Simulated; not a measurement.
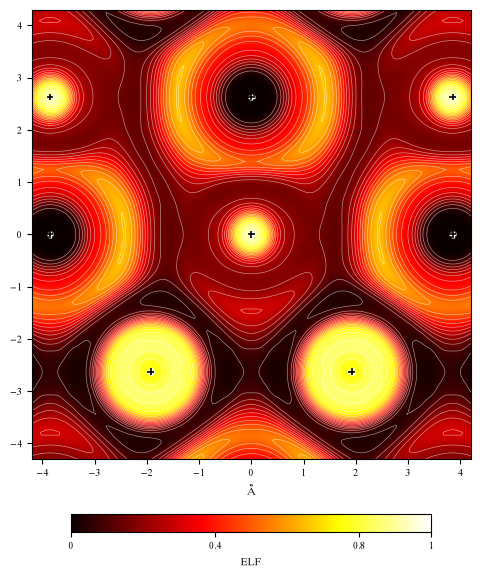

The electron localisation function on a plane through atoms (crosses mark nuclei in the plane).

Level of theory: DFT, PAW plane waves, LDA.

Candidates:
A. AgCl, a = 5.55 Å, b = 5.55 Å, c = 5.55 Å, α = 90.00°, β = 90.00°, γ = 90.00°. Space group Fm-3m; computed pressure about −6 GPa in this cell.
B. CaCuSb, a = 4.56 Å, b = 4.56 Å, c = 7.70 Å, α = 90.00°, β = 90.00°, γ = 120.00°. Space group P6₃/mmc; built by placing these elements on a known structure type; computed pressure about −5 GPa in this cell; computed without spin polarisation.

**Which system is this?**

Candidate B: CaCuSb on the (110) plane of the conventional cell, which holds Cu, Ca and Sb. Cu–Sb (2.63 Å): the ELF is about 0.45 at the midpoint. Ca–Cu (3.26 Å): the ELF is about 0.15 at the midpoint: no localised pair shows between them.

Cost: of two timed runs behind this (inputs of 2 to 6 atoms), the shorter needed 7.5 s of wall time and the longer 64 s, on one thread (processor not recorded). The program was a development build.
